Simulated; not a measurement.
# Single-point calculation, with input and output: HfS

System: HfS (P-6m2, 2 atoms in the cell).
Method: DFT PBE, scalar-relativistic, plane waves, PAW, no spin polarisation.

The structure derives from a Materials Project entry. It belongs to a series of runs on one base structure; here: the same crystal in its conventional cell.

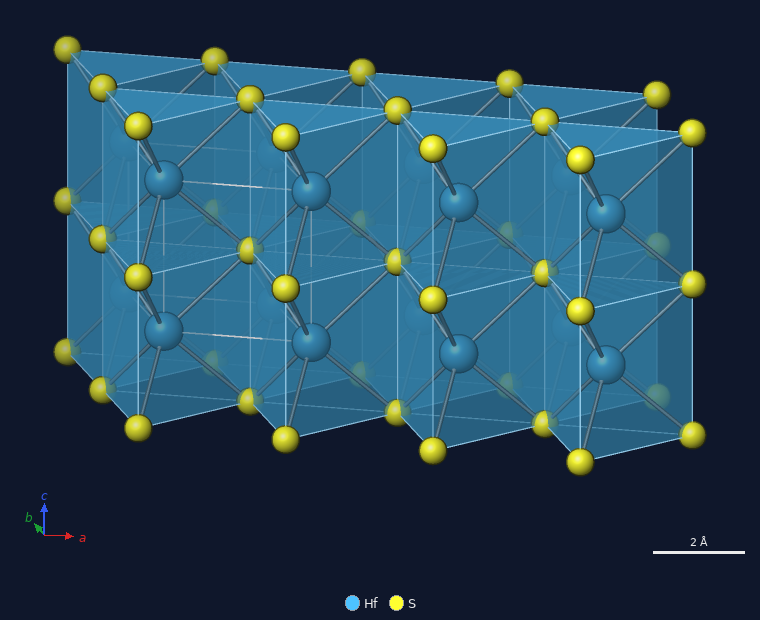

Fig. 1: The input geometry (polyhedral view of the cell of the calculation, repeated 3 × 1 × 1, seen slightly off an axis; polyhedra are completed across the faces of the cell).

### Results in brief

```csv
quantity,value
outcome,converged
space group (tolerance 0.01 Å),P-6m2 (187)
electrons treated,32
free energy,−16626.4140 eV
Fermi energy,18.401 eV
gap on the k-point mesh,none (metallic)
pressure,0.00 GPa
largest force (length of the vector),under 0.001 eV/Å
hardware,"1 thread of an Arm (aarch64) CPU, shared host"
wall time,12 s
peak memory,0.41 GiB
```

Spin–orbit coupling is left out, which matters for Hf.

### Input
```yaml
crystal:
  lattice:
    - [3.3980599121, 0.0, 0.0]
    - [-1.699029956, 2.9428062074, 0.0]
    - [0.0, 0.0, 3.4518624291]
  atoms:
    - { symbol: Hf, position: [0.0, 0.0, 0.0] }
    - { symbol: S, position: [0.6666666667, 0.3333333333, 0.5] }
basis:
  ecutwfc: 420
kpoints:
  mp_grid: { grid: [15, 15, 12] }
hamiltonian:
  xc: pbe
scf:
  occupations: { method: gaussian, width: 0.1 }
output:
  forces: true
  stress: true
  eigenvalues: true
```

### Log
```
Engine: dft, aarch64-unknown-linux-gnu
Pseudopotentials: kind: paw
Pseudopotential: Hf, paw, valence charge 26, recommended cutoff 420 eV (normal), Hf.paw
Pseudopotential: S, paw, valence charge 6, recommended cutoff 420 eV (normal), S.paw
Functional definition: PBE
  parameter kappa = 0.804
  parameter beta = 0.06672455060314922
  exchange = pbe_x(kappa = kappa, mu = beta*pi^2/3)
  correlation = pbe_c(beta = beta)
Crystal: 2 atoms, lattice volume = 34.518 Å³
Basis set: ecut = 420 eV, 671 PW (Γ), exchange–correlation on 48×48×48 points (8 copies of the dense FFT grid, shifted against one another)
Bands: 20, of which v1, the nominal top of the filled ones, is band 16 counted from 1 (15 counted from 0)
Symmetry: 12 space group operations
Space group: P-6m2 (ITA 187), of the structure as read, at distance tolerance 3.3e-5 Å
k-points: 189 of 2700 (time reversal used)
Non-local potential: Hf, projectors of the file, l = 0: 3, l = 1: 2, l = 2: 2, l = 3: 3
Non-local potential: S, projectors of the file, l = 0: 2, l = 1: 2, l = 2: 2
PAW form: soft (Blöchl's): semilocal exchange-correlation on the pseudo side does not see the compensation charge
PAW one-centre angular grid: Hf, 590 points (default); XC on 64 Gauss nodes
PAW one-centre angular grid: S, 110 points (default); XC on 64 Gauss nodes
Initial density: superposition of atomic densities (neutral atoms: chi_scale 0, normalization atom), corrected by the library's trained network
Initial wavefunctions: pseudopotential atomic-orbital guess
Functional: x = pbe(κ = 0.804, μ = 0.2195149727645171), c = pbe(β = 0.06672455060314922)
SCF iter   1: F=—  HF=-16626.416977 eV  |F-HF|=—  |Δ(HF+E_count)|=         —  Δρ=5.45e-3  dr2=1.23e-2  ethr=1.77e-3  ⟨swp⟩=5.0  Hψ=16221  notcnv=0
preconditioner: auto → none  [metal: Δε(μ)=0.011 eV  Ē_g=17.242 eV  σ=0.100 eV  W_gap=0.06  n_scr=8 (ndim 8)  ℏωp=34.6 eV  f_vac=0.000  D(μ)=0.18/eV (n_scr^D=0)  sad-step TF]
SCF iter   2: F=—  HF=-16626.415106 eV  |F-HF|=—  |Δ(HF+E_count)|=   1.87e-3  Δρ=3.40e-3  dr2=5.21e-3  ethr=3.85e-5  ⟨swp⟩=1.1  Hψ=5319  notcnv=0
SCF iter   3: F=—  HF=-16626.414718 eV  |F-HF|=—  |Δ(HF+E_count)|=   3.88e-4  Δρ=1.56e-3  dr2=1.39e-3  ethr=1.63e-5  ⟨swp⟩=2.0  Hψ=6545  notcnv=0
SCF iter   4: F=—  HF=-16626.413951 eV  |F-HF|=—  |Δ(HF+E_count)|=   7.66e-4  Δρ=2.74e-4  dr2=1.18e-5  ethr=4.34e-6  ⟨swp⟩=2.0  Hψ=6734  notcnv=0
SCF iter   5: F=—  HF=-16626.413991 eV  |F-HF|=—  |Δ(HF+E_count)|=   4.00e-5  Δρ=4.42e-5  dr2=8.28e-7  ethr=3.68e-8  ⟨swp⟩=2.0  Hψ=6803  notcnv=0
SCF iter   6: F=—  HF=-16626.413991 eV  |F-HF|=—  |Δ(HF+E_count)|=   2.79e-7  Δρ=3.31e-5  dr2=5.16e-7  ethr=3.13e-10  ⟨swp⟩=6.1  Hψ=18857  notcnv=0
SCF iter   7: F=-16626.413991 eV  HF=-16626.413991 eV  |F-HF|=1.70e-8  |Δ(HF+E_count)|=   1.98e-7  Δρ=6.33e-6  dr2=1.20e-8  ethr=3.13e-10  ⟨swp⟩=3.0  Hψ=16339  notcnv=0
SCF 1 converged in 7 iterations: F = -16626.413991 eV  dr2 = 1.20e-8
  greatest PAW one-centre occupation: 0.998 electrons in one spin orbital (limit 2), on the Hf atom at site 0 (counted from 0), in its partial waves of l = 3
SCF converged after 7 iterations
Free energy (F): -16626.413991 eV
Harris-Foulkes:  -16626.413991 eV  (|F-HF|=1.70e-8)
Internal energy: -16626.413039 eV  (E = F + TS)
E sigma→0 (E₀):  -16626.413515 eV
Entropy (-TS):   -0.000952 eV (-0.476 meV/atom)
Fermi energy:    18.401327 eV
--- Per-component energies (eV) ---
  E_band       = 30.861726
  E_kinetic    = 533.548791
  E_local      = -5702.604518  (includes V_loc(G=0)·N_el)
  E_nonlocal   = -1216.738761
  E_hartree    = 2676.062056
  E_xc         = -398.651630
  E_vxc        = -355.973143  (∫ρ·V_xc dr)
  E_paw        = -7526.967679  (= ΣΔE_a)
  E_vpaw       = 1420.506757  (= ΣTr[D̂ρ^β])
  E_aug_tail   = 0.000000  (compensation charges beyond the density's cutoff)
  E_ewald      = -4991.061298
  E_smearing   = -0.000952  (= −TS)
  E_closure    = -0.000000  (closes the sum)
  Σ components = -16626.413991   (vs F -16626.413991, Δ=0.00e0)
--- Forces (eV/Å), atoms counted from 1 ---
  atom   1  Hf     0.00000000    -0.00000000     0.00000000
  atom   2  S     -0.00000000    -0.00000000     0.00000000
  max |Σ_I F_I| component: 6.48e-17 eV/Å
--- Stress (GPa, compression-positive) ---
       -0.001898      -0.000000       0.000000
       -0.000000      -0.001898       0.000000
        0.000000       0.000000      -0.008031
  P = ⅓ Tr σ = -0.0039 GPa (-0.039 kbar)
--- Band table (eV; the first three rows and the last of 189) ---
  k-point 0: bands = ["-44.2974", "-13.0567", "-12.8028", "-12.8028", "2.0883", "5.7264", "5.7282", "5.7282", "5.7302", "5.7302", "5.7700", "5.8096", "14.3626", "14.3626", "14.5114", "15.2736", "19.8403", "20.8864", "20.8864", "21.2432"]
  k-point 1: bands = ["-44.2969", "-13.0749", "-12.8013", "-12.8013", "2.1704", "5.7249", "5.7274", "5.7274", "5.7313", "5.7313", "5.7698", "5.8096", "13.6870", "14.3963", "14.3963", "16.0151", "20.0531", "20.1314", "20.1314", "21.9130"]
  k-point 2: bands = ["-44.2956", "-13.1241", "-12.7974", "-12.7974", "2.4042", "5.7213", "5.7249", "5.7249", "5.7348", "5.7348", "5.7690", "5.8096", "12.5461", "14.4875", "14.4875", "16.9912", "19.3447", "19.3447", "20.5973", "22.2287"]
  k-point 188: bands = ["-44.2719", "-13.2126", "-13.0330", "-13.0008", "3.8583", "5.7316", "5.7346", "5.7377", "5.7380", "5.7684", "5.7951", "5.8245", "11.1567", "11.8231", "13.2222", "18.0174", "20.7769", "22.1387", "22.4519", "23.8846"]
```

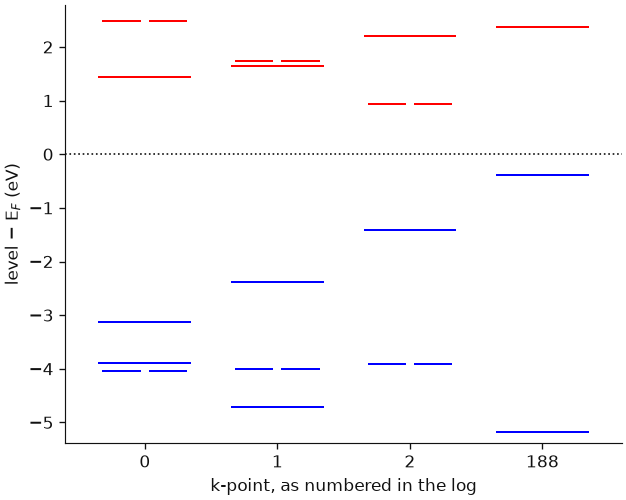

Fig. 2: Kohn–Sham levels near the Fermi level (dotted) at the few k-points that the log prints; levels within 0.02 eV of each other stand side by side. The system is metallic on the full mesh.
